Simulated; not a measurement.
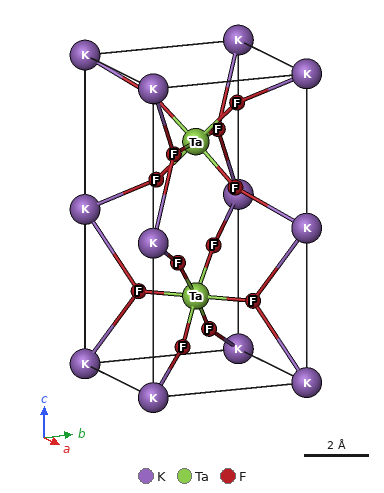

View slightly off an axis, drawn as a ball-and-stick model. One conventional unit cell is framed, with atoms on its boundary repeated.

Bonds shown: F–K up to 3.32 Å, F–Ta up to 2.43 Å (cut-off distances).

The composition is KTaF6.

Question: How many neighbours does Ta have, and of what kind?

Answer: Each Ta has six F in an octahedral arrangement at about 1.9 Å.

Question: What extended units do the bonds make?

Answer: With all bonds counted the structure is a three-dimensional framework. Leaving out the bonds to K, what remains is separate TaF6 groups.

The cell started as a structure listed in the Materials Project. Earlier steps of the study may have refined or changed the cell and positions. It went into a calculation with the program.

The run behind this (16 atoms in its input) took 3.5 min of wall time on one thread of Intel Xeon Platinum 8488C (Sapphire Rapids), with a peak memory of 1.6 GiB. The host was shared with other jobs. The program was a development build.
